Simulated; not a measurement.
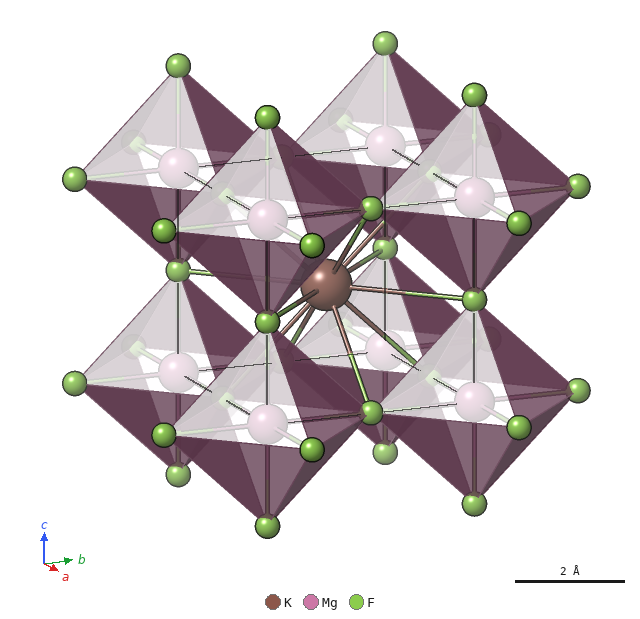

Polyhedral drawing of the structure, looking slightly off an axis. The wireframe shows the conventional unit cell. A few atoms beyond the faces are included.

KMgF$_{3}$, space group P4/mmm (No. 123), a = 4.158 Å, b = 4.158 Å, c = 3.891 Å, α = 90.00°, β = 90.00°, γ = 90.00°. The cell started as a structure based on an entry of the Crystallography Open Database. The cell was then strained or its atoms displaced on purpose. It was run through an electronic-structure code as a DFT input.

This one geometry was computed with an electronic-structure code (DFT, plane waves, PAW) at three levels of theory: PBE, r2SCAN and HSE06. It was relaxed with r2SCAN and then strained.

Question: Which level gives the highest pressure at this volume, and what does that say about its equilibrium volume?

Answer: Highest: PBE (-0.2 GPa), which points to the largest equilibrium volume. Lowest, with the smallest volume: r2SCAN (-3.9 GPa). Levels within 0.5 GPa of each other can't be told apart.

Question: How does the band gap change with the level of theory?

Answer: PBE: a gap of 6.88 eV, indirect; r2SCAN: a gap of 7.79 eV, indirect; HSE06: a gap of 9.09 eV, indirect.

Question: Collect the results in a table.

Answer:
| level | cutoff (eV) | k-mesh of the run's cell | gap (eV) | pressure (GPa) |
| --- | --- | --- | --- | --- |
| PBE | 420 | 6×6×6 | 6.88 | -0.2 |
| r2SCAN | 500 | 6×6×6 | 7.79 | -3.9 |
| HSE06 | 420 | 4×4×4 | 9.09 | -2.6 |

Gaps are taken on the k-mesh, the band path or extra points of each run.

Wall-clock times with 5 atoms in the input: PBE single point, 1.2 s; r2SCAN single point, 2.8 s; HSE06 single point, 15 s. They ran on 4 threads of Arm Neoverse V2. Launch command: `dft run input.yaml --threads 4 --pin off --max-ram 4608MiB --backend cpu --events-out ev --progress --plain --runs-dir out`. The times give a sense of scale, and aren't a controlled comparison. The hosts were shared, so the times are rough. The program was a development build.
